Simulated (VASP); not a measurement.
Consider MnCuAs.

Input file:

```
from ase.calculators.vasp import Vasp
from ase.dft.bandgap import bandgap
from ase.io import read

atoms = read('MnCuAs.xyz')
atoms.set_initial_magnetic_moments([0.0, 0.0, 0.6, 0.6, 4.0, 4.0])
calc = Vasp(
    directory='calc',
    xc='rpbe',
    pp='PBE',
    setups='recommended',
    pp_version='54',
    prec='Accurate',
    encut=520,
    ediff=1e-06,
    ismear=0,
    sigma=0.05,
    lreal=False,
    lasph=True,
    nelm=120,
    algo='Normal',
    isif=2,
    lwave=False,
    lcharg=True,
    ispin=2,
    lorbit=11,
    lmaxmix=4,
    lelf=True,
    lvhar=True,
    kpts=[7, 7, 4],
    gamma=True,
)
atoms.calc = calc

print('energy (eV):', atoms.get_potential_energy())
print('free energy (eV):', atoms.get_potential_energy(force_consistent=True))
print('forces (eV/A):')
print(atoms.get_forces())
print('stress (eV/A^3, Voigt):', atoms.get_stress())
print('Fermi level (eV):', calc.get_fermi_level())
print('moment (muB):', atoms.get_magnetic_moment())
print('site moments (muB):', atoms.get_magnetic_moments())
gap, top, bottom = bandgap(calc)
print('band gap (eV):', gap, 'from (spin, k, band)', top, 'to', bottom)
```

Launched as:

```sh
python run.py
```

Below, planes, directions and counts refer to the conventional cell (a = 3.70 Å, b = 3.70 Å, c = 6.41 Å, α = 90.00°, β = 90.00°, γ = 90.00°).

Space group P4/nmm; a structure from a database of computed crystals, not necessarily the ambient phase; computed pressure about 4 GPa in this cell; spin-polarised.

These are results of Kohn-Sham DFT of a periodic cell, RPBE, VASP PAW PBE potentials, recommended, release 54 (VASP 6.6.1), not measurements.

> What will maps of the valence pseudo-density and spin density show?

Mn–As (2.48 Å): ρ is about 0.39 e/Å³ halfway.
Cu–As (2.56 Å): ρ at the midpoint is about 0.34 e/Å³.
The spin density sits on Mn: +3.5 μB (×2) in one cell of 6 atoms: parallel moments (a ferromagnetic arrangement) in this solution. The cell of the calculation (6 atoms) carries 7.3 μB of net spin moment.

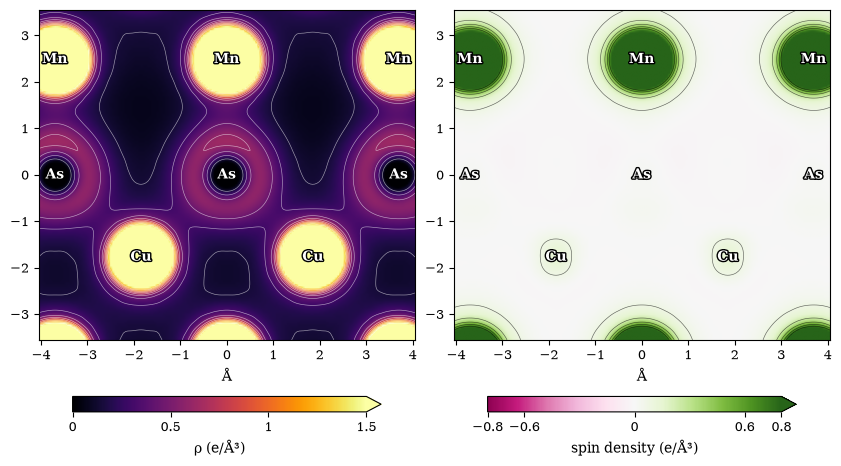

Computed valence pseudo-density and spin density on the (010) plane of the conventional cell, in this order. 

In a PAW calculation such maps are meaningful between the atoms, not at the nuclei.

Run time: the RPBE single point behind this (6 atoms in its input) needed 6.8 min of wall time on one MPI rank of AMD EPYC 7571. The host was shared with other jobs, which can slow a run.
